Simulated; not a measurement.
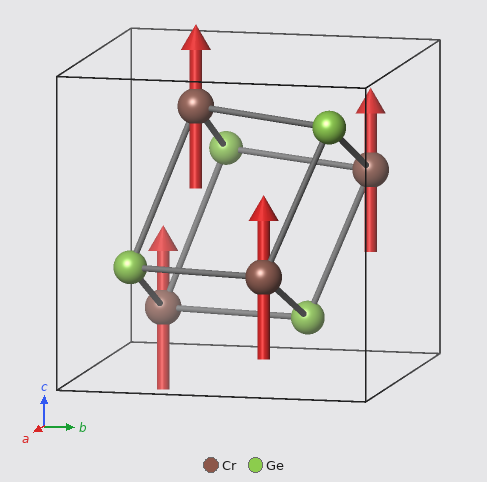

Structure drawing (ball-and-stick), viewed slightly off an axis. The edges of the simulation cell are marked. Arrows are the site magnetic moments above 0.25 μB; longer means larger, and red and blue are up and down (without spin-orbit coupling the axis itself is arbitrary).

This is the state reached for CrGe. All computed values are from the program, DFT PBE, scalar-relativistic, plane waves, PAW. Settings: a plane-wave cutoff of 420 eV, k-point mesh 8×8×8, Gaussian smearing of 0.1 eV, collinear spins.

Q: Describe the spin arrangement.

A: Ferromagnetic (within this cell). Site moments: 4 Cr +0.9 μB. The net spin moment of the whole cell is 3.7 μB.

Its origin is a structure listed in the Materials Project. Atoms and cell were optimised with DFT PBE, scalar-relativistic, plane waves, PAW.

The PBE cell relaxation behind this (8 atoms in its input) took 3 min (wall time) on one thread of Intel Xeon Platinum 8375C (Ice Lake), with a peak memory of 0.79 GiB. The host was shared with other jobs. The program was a development build.
